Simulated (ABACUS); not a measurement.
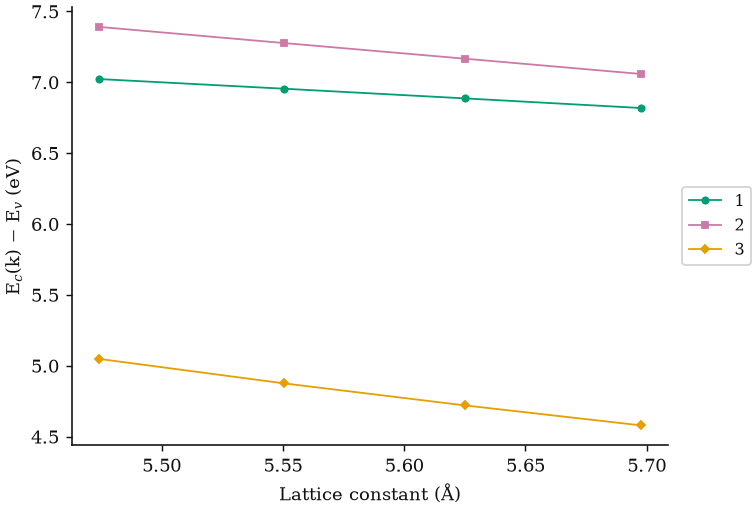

Lowest conduction level at each named k point, counted from the valence-band top at Γ. The curves are numbered.

System: rocksalt NaCl, space group Fm-3m (No. 225), 2 atoms in the primitive cell. The cell is scaled uniformly. Level of theory: LDA, PseudoDojo NC SR 0.4.1 LDA stringent, no spin polarisation, no spin-orbit coupling, 6×6×6 k mesh, 1211 eV cutoff, Fermi-Dirac smearing of 0.05 eV; code ABACUS 3.10.1.

Which curve belongs to which k point: L, X and Γ?

1 is L; 2 is X; 3 is Γ. Γ falls by 0.47 eV, L falls by 0.20 eV and X falls by 0.33 eV.

Which of these conduction levels is lowest, and does that change?

The lowest is the one at Γ, over the whole range, so among these points the gap stays direct.

LDA, GGA and most meta-GGA functionals understate gaps. The cell is a database's computed one.

Time and hardware: 4 timed runs behind this (LDA equation of state; inputs of 2 atoms) needed 1.7 to 1.8 s of wall time each, on 4 MPI ranks of AMD EPYC 9R45 (Zen 5). Launch command: `OMP_NUM_THREADS=1 mpirun -np 4 abacus > log`. The hosts were shared with other jobs.
